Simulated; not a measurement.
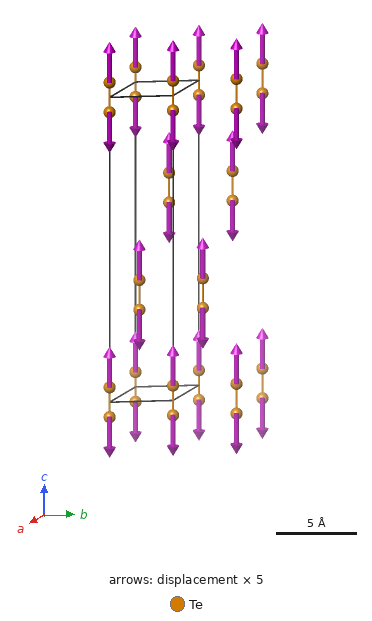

A relaxation of a crystal of Te (a generated structure, set up in R-3m) (coarse preliminary run). The starting structure is drawn; purple arrows show the displacements (the part carried along by the change of the cell is left out), 5 times their true length.

Style: ball-and-stick. Shown: the conventional cell (3 times the calculation's cell), repeated 1 × 2 × 1 with one cell outlined, slightly off an axis. Lengths and directions refer to the drawn axes.

Case: O → Te on all its sites, cell and atoms relaxed.

The calculation used DFT PBE+D3(BJ), scalar-relativistic, plane waves, PAW. Settings: plane-wave cutoff 420 eV; k-point mesh 6 × 6 × 6; occupations gaussian; smearing width 0.1 eV; no spin polarisation; cell and atoms relaxed; force threshold 0.05 eV/Å; at most 60 steps.

### What happened in the run?

The largest moves relative to the cell, 0.53 Å, are those of Te atoms. The volume changes by −35.8 %, with a = b 3.999 → 3.424 Å (−14.4 %), c 19.806 → 17.348 Å (−12.4 %). Among the contacts that change: Te–Te 1.933 → 2.753 Å, Te–Te 3.999 → 3.424 Å. The space group stays R-3m (No. 166). After 8 accepted moves (10 points after the start) the energy has fallen by 8.061 eV per cell of the calculation. The largest force component goes from 36 to 0.022 eV/Å. The pressure goes from 37.53 to 0.04 GPa. The line search rejected the trial step at point 7 of the run, counted from 0. The SCF was repeated once at an unchanged geometry on a basis and grid sized afresh for the cell, which shifted the energy by 2.0 meV per cell of the calculation at most.

A run of the PBE+D3(BJ) cell relaxation behind this (2 atoms in its input) took 86 s of wall time on one thread of Intel Xeon Platinum 8375C (Ice Lake), with a peak memory of 0.54 GiB. Launch command: `dft run input.yaml --threads 1 --pin off --max-ram 2560MiB --backend cpu --events-out ev --progress --plain --runs-dir out`. The host was shared, so the time is rough. The program was a development build.
